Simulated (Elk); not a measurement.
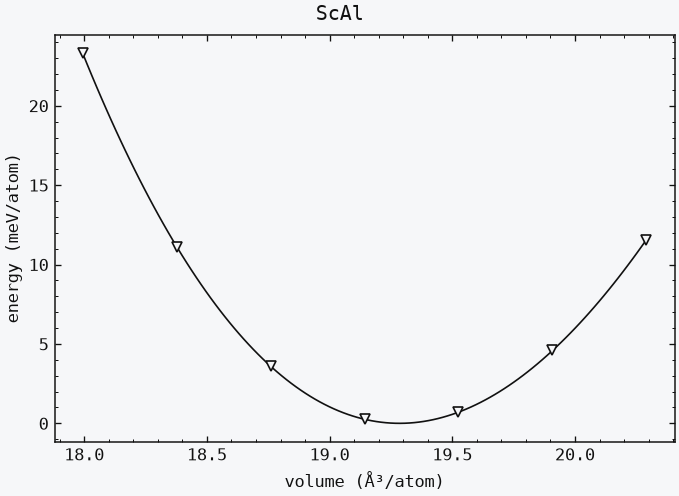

The picture above shows the energy against volume for ScAl, space group Pm-3m (No. 221).

Structure:
```yaml
crystal:
  lattice:
    - [3.37035, 0.00000, 0.00000]
    - [0.00000, 3.37035, 0.00000]
    - [0.00000, 0.00000, 3.37035]
  atoms:
    - { symbol: Sc, position: [0.50000, 0.50000, 0.50000] }
    - { symbol: Al, position: [0.00000, 0.00000, 0.00000] }
```

Method: all-electron LAPW DFT, no spin polarisation; energies at scaled volumes of the given cell, shape and fractions fixed, counted from the fit's minimum, third-order Birch-Murnaghan fit (Elk 11.2.3 (patched build)). Level: PBE.

k mesh 8×8×8; occupations Fermi–Dirac; smearing width 0.05 eV; potentials APW+lo converged; program settings rgkmax 10.

This calculation gives: equilibrium volume 19.29 Å³/atom and bulk modulus 76.9 GPa.

Now Al is replaced by Cd on all its sites, which gives ScCd in the same structure. Predict the effect.

The equilibrium volume rises from 19.29 to 22.23 Å³/atom (+15 %) and the bulk modulus falls from 76.9 to 67.0 GPa (−13 %).

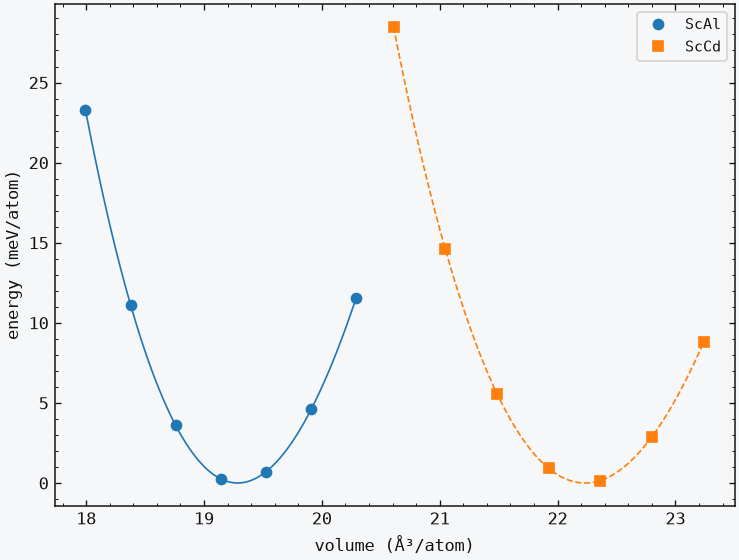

The two results together.

V0 and the bulk modulus come from third-order Birch–Murnaghan fits.

Time and hardware: of two timed runs behind this (PBE single point; inputs of 2 atoms), the shorter took 2.9 min of wall time and the longer 3 min, on 4 threads of Arm Neoverse V1. Launch command: `OMP_NUM_THREADS=4 elk`. The hosts were shared, so the times are rough.
